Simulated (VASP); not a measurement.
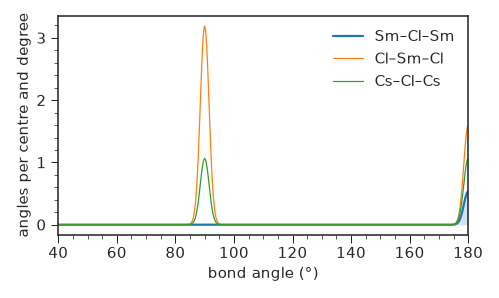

Bond-angle distributions computed from the structure of CsSmCl3; each angle is a Gaussian of σ = 1.5°. Bonds counted: Cl–Sm up to 3.52 Å, Cl–Cs up to 4.22 Å. Basis of the simulation: a cell listed in the Materials Project, as set up for an electronic-structure calculation.

> Give the groups of angles for each curve.

Sm–Cl–Sm: 180° (1 per centre)
Cl–Sm–Cl: 90° (12 per centre); 180° (3 per centre)
Cs–Cl–Cs: 90° (4 per centre); 180° (2 per centre)

> What coordination geometry do the angles point to, counting the bonds named above alone?

Sm has 6 Cl neighbours in an octahedral arrangement.

The structure has space group Pm-3m (No. 221); other forms of this composition would give other results.

The PBE single point behind this (5 atoms in its input) took 2.9 min on one MPI rank of Intel Xeon 6975P-C (Granite Rapids). The command was `mpirun -np 1 vasp_std > vasp.out`. The host was shared, so the time is rough.
